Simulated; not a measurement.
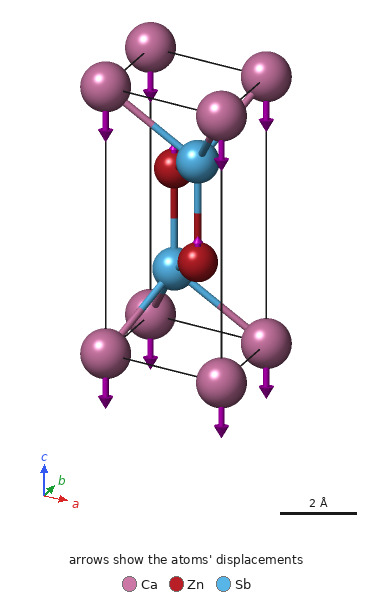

One vibrational mode of crystalline CaZn$_{2}$Sb$_{2}$ at the zone centre. The purple arrows give the relative displacements of the atoms. Style: ball-and-stick. Shown: the cell of the calculation, slightly off an axis.

All numbers below come from DFT PBEsol, scalar-relativistic, plane waves, PAW.

Input
```yaml
crystal:
  lattice:
    - [4.4143192362, 0.0, 0.0]
    - [-2.2071596181, 3.8229125989, 0.0]
    - [0.0, 0.0, 7.3293057243]
  atoms:
    - { symbol: Ca, position: [0.0, 0.0, 0.0] }
    - { symbol: Zn, position: [0.3333333333, 0.6666666667, 0.6327956194] }
    - { symbol: Zn, position: [0.6666666667, 0.3333333333, 0.3672043806] }
    - { symbol: Sb, position: [0.3333333333, 0.6666666667, 0.2565932887] }
    - { symbol: Sb, position: [0.6666666667, 0.3333333333, 0.7434067113] }
basis:
  ecutwfc: 420
kpoints:
  mp_grid: { grid: [12, 12, 6] }
hamiltonian:
  xc: pbesol
scf:
  occupations: { method: fermi_dirac, width: 0.15 }
output:
  eigenvalues: true
phonons:
  method: dfpt
  eigenvectors: true
```

Command:
```bash
dft run input.yaml --threads 2 --pin off --max-ram 7168MiB --backend cpu --events-out ev --progress --plain --runs-dir out
```

The frequencies depend somewhat on the k-mesh and the smearing.

### Give the symmetry, activity and frequency of this mode.

This is the A₂u mode at 183 cm⁻¹, the highest optical level, infrared-active by symmetry. The Sb atoms hardly move; the Ca sublattice moves against the Zn sublattice, along c; the kinetic energy is shared as Ca 79 %, Zn 21 %. In this calculation the crystal has no gap, so free carriers would screen its infrared response.

Timing: the PBEsol phonon run behind this needed 6.5 min of wall time on 2 threads of AMD EPYC 7R32 (Zen 2), with a peak memory of 3.9 GiB. The host was shared, so the time is rough. The program was a development build.
